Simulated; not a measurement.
**TaS2: further runs on the relaxed cell**

This session takes TaS2 and sets out to compute bands, density of states and charges and compare with the cell as listed.

Program: an electronic-structure code. Level of theory: DFT PBE+D3(BJ), scalar-relativistic, plane waves, PAW. These are calculated values, not measurements.

1 further run of the same task is left out (set aside as unsound or not needed).

### Step 1. The starting structure

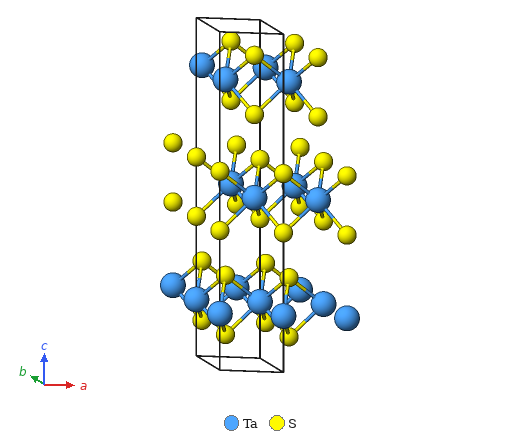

Start, viewed slightly off an axis; tantalum blue, sulfur yellow. 2×2×1 cells are drawn. The cell drawn here is the conventional one.

Structure file:

```cif
data_structure
_symmetry_space_group_name_H-M 'R3m:H'
_symmetry_Int_Tables_number 160
_cell_length_a 3.3008
_cell_length_b 3.3008
_cell_length_c 17.8812
_cell_angle_alpha 90.000
_cell_angle_beta 90.000
_cell_angle_gamma 120.000
_cell_volume 168.72
loop_
_atom_site_label
_atom_site_type_symbol
_atom_site_symmetry_multiplicity
_atom_site_Wyckoff_symbol
_atom_site_fract_x
_atom_site_fract_y
_atom_site_fract_z
_atom_site_occupancy
Ta1 Ta 3 a 0.00000 0.00000 0.16667 1
S1 S 3 a 0.33333 0.66667 0.25444 1
S2 S 3 a 0.33333 0.66667 0.07922 1
```

It goes back to an entry of the Materials Project, which need not be the stable form.

This cell was relaxed beforehand with the same method: volume 18.75 Å³/atom, gap on the mesh none (metal).

### Step 2. Electronic structure at the relaxed geometry

Input file input.yaml:

```yaml
crystal:
  lattice:
    - [1.6504026431, 0.9528604102, 5.9604056333]
    - [-1.6504026431, 0.9528604102, 5.9604056333]
    - [0.0, -1.9057208205, 5.9604056333]
  atoms:
    - { symbol: Ta, position: [0.8333290293, 0.8333290293, 0.8333290293] }
    - { symbol: S, position: [0.4122262947, 0.4122262947, 0.4122262947] }
    - { symbol: S, position: [0.587444676, 0.587444676, 0.587444676] }
basis:
  ecutwfc: 420
kpoints:
  mp_grid: { grid: [15, 15, 15] }
  band_path:
    path:
      - [[0.0, 0.0, 0.0], [-0.5, -0.5, -0.5], [-0.5, -0.18370455, -0.81629545]]
      - [[-0.18370455, 0.18370455, -0.5], [0.0, 0.0, -0.5], [0.0, 0.0, 0.0], [0.0, 0.34185228, -0.34185228]]
      - [[-0.34185228, 0.0, -0.65814772], [-0.5, 0.0, -0.5], [0.0, 0.0, 0.0]]
    npoints: 14
hamiltonian:
  xc: pbe
  dispersion: d3bj
scf:
  occupations: { method: gaussian, width: 0.1 }
  n_extra_bands: 7
output:
  forces: true
  stress: true
  eigenvalues: true
  populations: true
  dos: { projected: true, de: 0.02, nscf_kmesh: { grid: [23, 23, 23] } }
  bader: true
  write_density: true
  write_potential: true
  elf: true
  volumetric_format: npy
```

The run is started by

```sh
> dft run input.yaml --threads 1 --pin off --max-ram 2560MiB --backend cpu --events-out ev --progress --plain --runs-dir out
```

The log of the run:

```text
Warning: RAYON_NUM_THREADS=1 ignored (pool sized by the plan → 1); use --threads N
basis.fft_grid_basis auto: the FFT boxes are laid along the combinations [[1, -1, 0], [0, 1, 0], [0, -1, 1]] of the cell's own vectors, 3.301, 6.258 and 3.301 Å long. The dense box has 24×45×24 points. Along the cell's own vectors, as sized, it would have 45×45×45, 3.52 times as many. Of the 6 symmetry operations that the crystal satisfies within crystal.symmetry.tolerance (time reversal apart; of a slab, those that keep its plane) the dense box along the cell's own vectors carries 6, and the one as laid loses 4 of those. basis.fft_grid_basis: typed keeps the cell's own vectors: state it where this run's energies or levels are differenced outside the engine with another run's, or held beside a run that keeps those vectors. Those combinations have planes normal to reciprocal vector 3, as the cell's own vectors have. Each planar average written beside output.write_density, output.write_potential has a row for each plane of the box: 24. The volumetric files lie along those combinations, not along the cell's own vectors: a cube or XSF file states them, and fields.json those of NumPy files.
scf.n_extra_bands = 7 over 13 filled bands (N_el = 25.0): the run solves 20 bands
Engine: dft, x86_64-unknown-linux-gnu
Pseudopotentials: kind: paw
Pseudopotential: Ta, paw, valence charge 13, recommended cutoff 420 eV (normal), Ta.paw
Pseudopotential: S, paw, valence charge 6, recommended cutoff 420 eV (normal), S.paw
Functional definition: PBE
  parameter kappa = 0.804
  parameter beta = 0.06672455060314922
  exchange = pbe_x(kappa = kappa, mu = beta*pi^2/3)
  correlation = pbe_c(beta = beta)
Crystal: 3 atoms, lattice volume = 56.240 Å³
Basis set: ecut = 420 eV, 1099 PW (Γ), FFT grids on a1−a2, a2, −a2+a3, exchange–correlation on 48×90×48 points (8 copies of the dense FFT grid, shifted against one another)
Bands: 20, of which v1, the nominal top of the filled ones, is band 13 counted from 1 (12 counted from 0)
Symmetry: 6 space group operations
Space group: R3m (ITA 160), of the structure as read, at distance tolerance 3.8e-5 Å
k-points: 344 of 3375 (time reversal used)
Non-local potential: Ta, projectors of the file, l = 0: 3, l = 1: 2, l = 2: 2, l = 3: 1
Non-local potential: S, projectors of the file, l = 0: 2, l = 1: 2, l = 2: 2
PAW form: soft (Blöchl's): semilocal exchange-correlation on the pseudo side does not see the compensation charge
PAW one-centre angular grid: Ta, 590 points (default); XC on 64 Gauss nodes
PAW one-centre angular grid: S, 110 points (default); XC on 64 Gauss nodes
Initial density: superposition of atomic densities (neutral atoms: chi_scale 0, normalization atom), corrected by the library's trained network
Initial wavefunctions: pseudopotential atomic-orbital guess
Functional: x = pbe(κ = 0.804, μ = 0.2195149727645171), c = pbe(β = 0.06672455060314922)
SCF iter   1: F=—  HF=-11740.741143 eV  |F-HF|=—  |Δ(HF+E_count)|=         —  Δρ=3.51e-3  dr2=3.14e-3  ethr=1.77e-3  ⟨swp⟩=5.5  Hψ=38222  notcnv=0
preconditioner: auto → Kerker (q_TF=auto, 2.383 Å⁻¹)  [metal: Δε(μ)=0.017 eV  Ē_g=10.674 eV  σ=0.100 eV  W_gap=0.09  n_scr=16 (ndim 8)  ℏωp=20.4 eV  f_vac=0.007  D(μ)=2.30/eV (n_scr^D=22)]
SCF iter   2: F=—  HF=-11740.743634 eV  |F-HF|=—  |Δ(HF+E_count)|=   2.49e-3  Δρ=2.03e-3  dr2=8.41e-4  ethr=1.26e-5  ⟨swp⟩=2.3  Hψ=12425  notcnv=0
SCF iter   3: F=—  HF=-11740.745499 eV  |F-HF|=—  |Δ(HF+E_count)|=   1.86e-3  Δρ=4.62e-4  dr2=1.58e-4  ethr=3.36e-6  ⟨swp⟩=2.0  Hψ=8627  notcnv=0
SCF iter   4: F=—  HF=-11740.745556 eV  |F-HF|=—  |Δ(HF+E_count)|=   5.79e-5  Δρ=1.18e-4  dr2=2.17e-5  ethr=6.32e-7  ⟨swp⟩=2.4  Hψ=8630  notcnv=0
SCF iter   5: F=—  HF=-11740.745535 eV  |F-HF|=—  |Δ(HF+E_count)|=   2.18e-5  Δρ=2.66e-5  dr2=7.81e-7  ethr=8.66e-8  ⟨swp⟩=2.0  Hψ=8032  notcnv=0
SCF iter   6: F=—  HF=-11740.745535 eV  |F-HF|=—  |Δ(HF+E_count)|=   8.07e-8  Δρ=1.06e-5  dr2=1.97e-7  ethr=4.00e-10  ⟨swp⟩=13.4  Hψ=50066  notcnv=0
SCF iter   7: F=-11740.745535 eV  HF=-11740.745535 eV  |F-HF|=2.18e-8  |Δ(HF+E_count)|=   2.74e-8  Δρ=3.95e-6  dr2=3.40e-8  ethr=4.00e-10  ⟨swp⟩=8.3  Hψ=35714  notcnv=0
SCF 1 converged in 7 iterations: F = -11740.745535 eV  dr2 = 3.40e-8
NSCF: frozen V_eff on 101 k-points
NSCF: frozen V_eff on 1156 k-points
SCF converged after 7 iterations
Free energy (F): -11740.745535 eV
Harris-Foulkes:  -11740.745535 eV  (|F-HF|=2.18e-8)
Internal energy: -11740.734044 eV  (E = F + TS)
E sigma→0 (E₀):  -11740.739789 eV
Entropy (-TS):   -0.011491 eV (-3.830 meV/atom)
Fermi energy:    10.102794 eV
--- Per-component energies (eV) ---
  E_band       = -178.235374
  E_kinetic    = 581.513943
  E_local      = -1357.078169  (includes V_loc(G=0)·N_el)
  E_nonlocal   = 71.338504
  E_hartree    = 514.776416
  E_xc         = -413.760846
  E_vxc        = -380.379696  (∫ρ·V_xc dr)
  E_paw        = -9597.357408  (= ΣΔE_a)
  E_vpaw       = -123.188746  (= ΣTr[D̂ρ^β])
  E_aug_tail   = 0.000160  (compensation charges beyond the density's cutoff)
  E_ewald      = -1538.912196
  E_disp       = -1.254448  (pairwise vdW)
  E_smearing   = -0.011491  (= −TS)
  E_closure    = 0.000000  (closes the sum)
  Σ components = -11740.745535   (vs F -11740.745535, Δ=0.00e0)
--- Forces (eV/Å), atoms counted from 1 ---
  atom   1  Ta     0.00000000     0.00000000    -0.00057062
  atom   2  S      0.00000000    -0.00000000     0.00012739
  atom   3  S     -0.00000000    -0.00000000     0.00041147
  max |Σ_I F_I| component: 3.18e-5 eV/Å
--- Stress (GPa, compression-positive) ---
       -0.006559       0.000000      -0.000000
        0.000000      -0.006559       0.000000
        0.000000       0.000000      -0.011806
  P = ⅓ Tr σ = -0.0083 GPa (-0.083 kbar)
--- Band table (eV; the first three rows and the last of 344) ---
  k-point 0: bands = ["-57.7767", "-24.3120", "-24.1802", "-24.1802", "-4.2168", "-2.1847", "3.7223", "7.7216", "7.7216", "8.7943", "8.7943", "10.0068", "10.7087", "13.3310", "13.3310", "13.6162", "13.6162", "14.9199", "17.9644", "19.9938"]
  k-point 1: bands = ["-57.7760", "-24.3092", "-24.1950", "-24.1836", "-4.1504", "-2.1729", "3.8081", "7.5191", "7.7820", "8.5940", "8.6837", "9.9759", "10.7160", "13.3216", "13.4440", "13.4661", "13.6044", "15.2597", "18.2592", "19.9017"]
  k-point 2: bands = ["-57.7741", "-24.3013", "-24.2366", "-24.1931", "-3.9576", "-2.1383", "4.0519", "7.0136", "7.9520", "8.1148", "8.4038", "9.8325", "10.6454", "13.0596", "13.4666", "13.5428", "13.8455", "16.0921", "18.8849", "19.6252"]
  k-point 343: bands = ["-57.7760", "-24.3094", "-24.1950", "-24.1836", "-3.8114", "-2.7696", "5.1898", "7.2710", "7.4698", "7.7336", "8.7717", "8.8703", "11.5611", "13.3121", "13.4034", "13.5006", "13.6501", "15.5283", "18.9157", "19.8820"]
--- Löwdin populations: 3 sites ---
  site symbol       q [e]
     0     Ta     12.4367
     1      S      6.1816
     2      S      6.1723
  spilling = 0.008377 (of n_electrons = 25.000000)
--- Bader charges: 3 sites ---
  site symbol  charge [e]  shift [e]
     0     Ta      1.7456     0.0053
     1      S     -0.8725     0.0026
     2      S     -0.8732     0.0026
  estimated error of the sums over rays = 7.9e-4 e
```

It took 2.9 min on 1 thread of Intel Xeon Platinum 8259CL at 2.50GHz (Skylake/Cascade Lake), shared host; peak memory 1 GiB.

Per atom:

```
atom  Löwdin electrons  Bader charge (e)  Bader volume (Å³)
 Ta1             12.44             +1.75               12.8
  S2              6.18             -0.87               21.8
  S3              6.17             -0.87               21.7
```

The Löwdin counts miss 0.21 of the 25 electrons, which the atomic orbitals do not span, so they are no charges.

From bands.tsv, the levels nearest the Fermi level at the path's corners, in eV from the Fermi level:

```
point  band 9  band 10  band 11  band 12  band 13  band 14  band 15  band 16
    Γ   -2.38    -1.31    -1.31    -0.10     0.61     3.23     3.23     3.51
    T   -2.43    -2.43    -1.22    -1.22     1.68     3.24     3.24     3.41
   H2   -3.99    -3.55    -2.90    -1.75     0.69     2.55     4.09     4.96
   H0   -3.99    -3.55    -2.90    -1.75     0.69     2.55     4.09     4.96
    L   -3.96    -3.01    -1.30    -1.07    -0.33     3.81     4.05     4.66
    Γ   -2.38    -1.31    -1.31    -0.10     0.61     3.23     3.23     3.51
   S0   -4.04    -3.56    -2.80    -1.80     0.72     2.51     4.10     4.91
   S2   -4.04    -3.56    -2.80    -1.80     0.72     2.51     4.10     4.91
    F   -3.60    -2.84    -2.00    -1.40    -0.26     3.74     4.08     4.33
    Γ   -2.38    -1.31    -1.31    -0.10     0.61     3.23     3.23     3.51
```

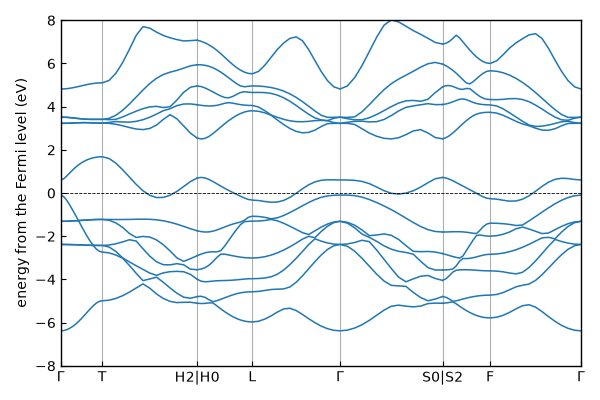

Bands along the path. Deeper bands lie below the window drawn.

States per cell in windows of 1 eV, from dos.tsv and pdos.tsv (zero at the Fermi level):

| from | to | total | Ta 5d | S 3p |
| --- | --- | --- | --- | --- |
| -6 | -5 | 1.64 | 0.38 | 1.04 |
| -5 | -4 | 2.08 | 0.48 | 1.38 |
| -4 | -3 | 2.29 | 0.57 | 1.51 |
| -3 | -2 | 2.70 | 0.76 | 1.84 |
| -2 | -1 | 2.93 | 0.48 | 2.32 |
| -1 | 0 | 1.32 | 0.73 | 0.51 |
| 0 | 1 | 0.92 | 0.66 | 0.21 |
| 1 | 2 | 0.07 | 0.04 | 0.02 |
| 2 | 3 | 0.65 | 0.41 | 0.18 |
| 3 | 4 | 3.42 | 2.25 | 0.88 |
| 4 | 5 | 2.68 | 1.53 | 0.74 |
| 5 | 6 | 1.51 | 0.65 | 0.47 |

A further 12 or so states lie below the table's range.

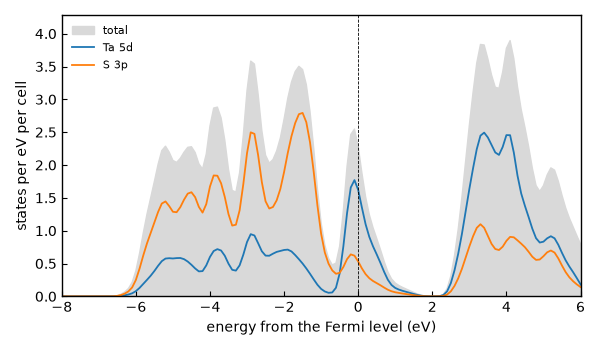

Total and projected density of states, smoothed over about 0.40 eV.

The maps below are laid out on this run's own conventional cell (a, b, c = 3.301, 3.301, 17.881 Å).

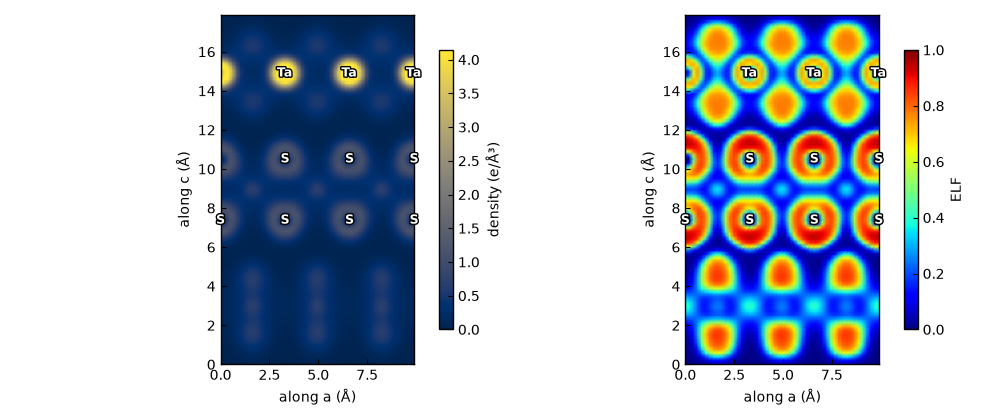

Density (left) and ELF (right) in a lattice plane of the grid's cell (edges 3.30 and 17.88 Å, at 0.000 of the third edge), which holds Ta and S. Only atoms in the plane are labelled. Both are smooth fields of the valence electrons: close to the nuclei they are not physical.

Outside the cores ELF peaks at 0.94 beside S, off the lines to its neighbours, 0.8 Å from S; 0.87 on the S–Ta line, 0.8 Å from S; 0.87 in the shell around S, 0.7 Å from S.

(Continued in part 2 of 2.)
